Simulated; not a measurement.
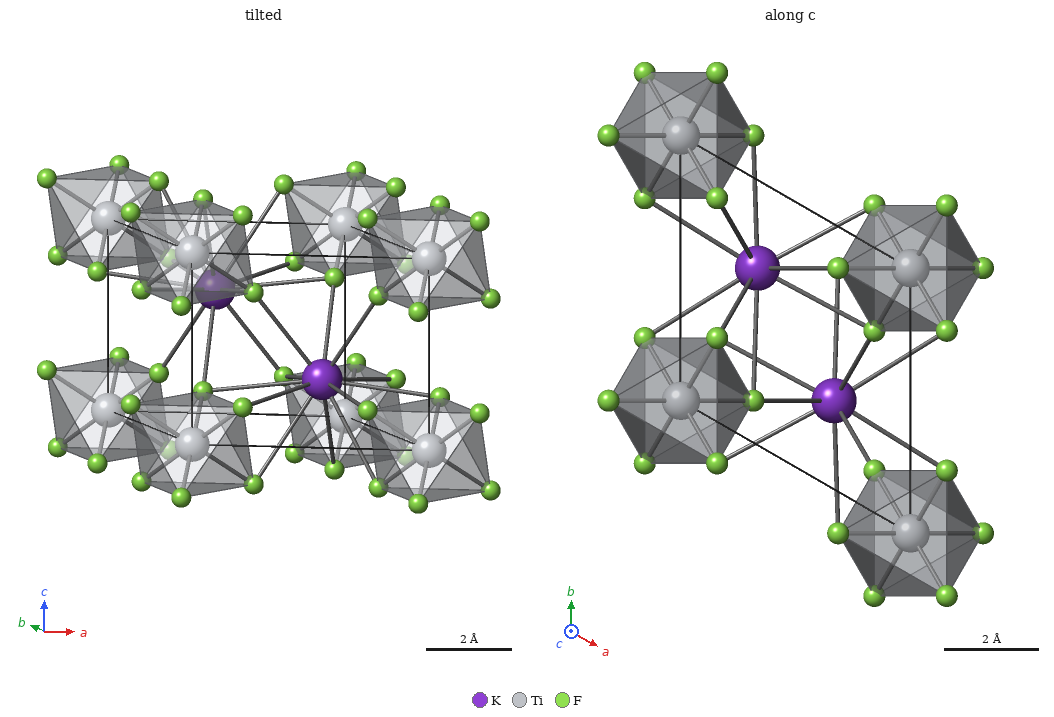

View slightly off an axis and along the c axis, drawn as a polyhedral model. The conventional unit cell is outlined; an atom on or near a face, edge or corner is repeated at each equivalent position. A few atoms beyond the faces are included.

K$_{2}$TiF$_{6}$, space group P-3m1 (No. 164), a = 5.700 Å, b = 5.700 Å, c = 4.604 Å, α = 90.00°, β = 90.00°, γ = 120.00°. The model was built from a structure as deposited in the Crystallography Open Database. Earlier steps of the study may have refined or changed the cell and positions. It went into a calculation with the program.

This one geometry was computed with an electronic-structure code (DFT, plane waves, PAW) at six levels of theory: Hartree-Fock, r2SCAN, dielectric-dependent PBE0 (fraction 1/eps_inf of PBE), PBE0, LDA and PBE. It was relaxed beforehand with r2SCAN.

Which level gives the highest pressure at this volume, and what does that say about its equilibrium volume?

Answer. Highest: PBE (3.6 GPa), which points to the largest equilibrium volume. Lowest, with the smallest volume: LDA (-4.1 GPa). Levels within 0.5 GPa of each other can't be told apart.

How does the band gap change with the level of theory?

Answer. LDA: a gap of 4.93 eV, indirect; PBE: a gap of 5.00 eV, indirect; r2SCAN: a gap of 5.47 eV, indirect; PBE0: a gap of 7.94 eV, indirect, though the smallest direct gap is only 4 meV larger; dielectric-dependent PBE0 (fraction 1/eps_inf of PBE): a gap of 10.21 eV, direct; Hartree-Fock: a gap of 18.05 eV, direct.

Collect the results in a table.

Answer.
| level | cutoff (eV) | k-mesh of the run's cell | gap (eV) | pressure (GPa) |
| --- | --- | --- | --- | --- |
| Hartree-Fock | 420 | 6×6×4 | 18.05 | 0.5 |
| r2SCAN | 500 | 6×6×6 | 5.47 | 0.0 |
| dielectric-dependent PBE0 (fraction 1/eps_inf of PBE) | 420 | 6×6×4 | 10.21 | -1.6 |
| PBE0 | 420 | 6×6×4 | 7.94 | 0.5 |
| LDA | 420 | 6×6×6 | 4.93 | -4.1 |
| PBE | 420 | 6×6×6 | 5.00 | 3.6 |

Gaps are taken on the k-mesh, the band path or extra points of each run.

Time and hardware: 6 timed runs behind this (inputs of 9 atoms) needed 2.6 s to 3.6 min of wall time each (median 91 s), on 4 threads of Intel Xeon 6975P-C (Granite Rapids). For example: LDA single point, 2.6 s; PBE band structure, 4.7 s; r2SCAN single point, 6.9 s; PBE0 single point, 2.9 min. Launch command: `dft run input.yaml --threads 4 --pin off --max-ram 7372MiB --backend cpu --events-out ev --progress --plain --runs-dir out`. This isn't a like-for-like benchmark. The hosts were shared, and the program was a development build.
